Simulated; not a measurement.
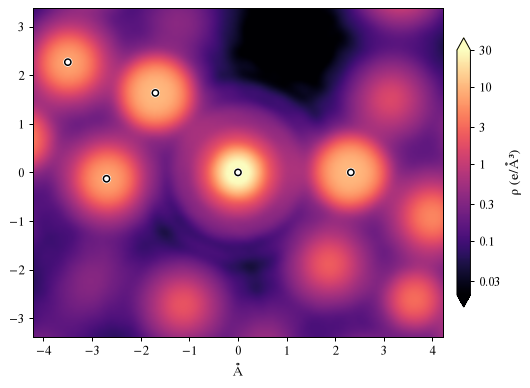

A point defect in TiO2, in a 48-site supercell (relaxed): valence pseudo-density, on a plane through the defect site (centre) and two of its neighbours; periodic copies of the defect may show near the edges. Circles mark nuclei.

Host space group C2/m; k mesh 2×2×1, Gaussian smearing of 0.05 eV; spin-polarised. The host cell comes from a database of computed structures, not from a measurement. Periodic copies of the defect are only 7.5 Å apart, so its states may overlap. The defect started at one place with small seeded moments; other sites and spin states weren't tried.

Computed with DFT PBE, scalar-relativistic, plane waves, PAW.

Question: Which defect is it: interstitial H, a titanium vacancy or Se on an oxygen site?

Answer: Se on an oxygen site: the site holds an atom whose density differs from that of its host twins. Counted by group, the number of valence electrons is unchanged (the map also holds the semicore shells that the PAW files keep).

Time and hardware: 3 timed runs behind this (inputs of 48 atoms) took 23 s to 9.1 min of wall time each, on 4 threads of Arm Neoverse N1. Launch command: `dft run input.yaml --threads 4 --pin off --max-ram 10240MiB --backend cpu --events-out ev --progress --plain --runs-dir out`. The machines were shared, and the program was a development build.
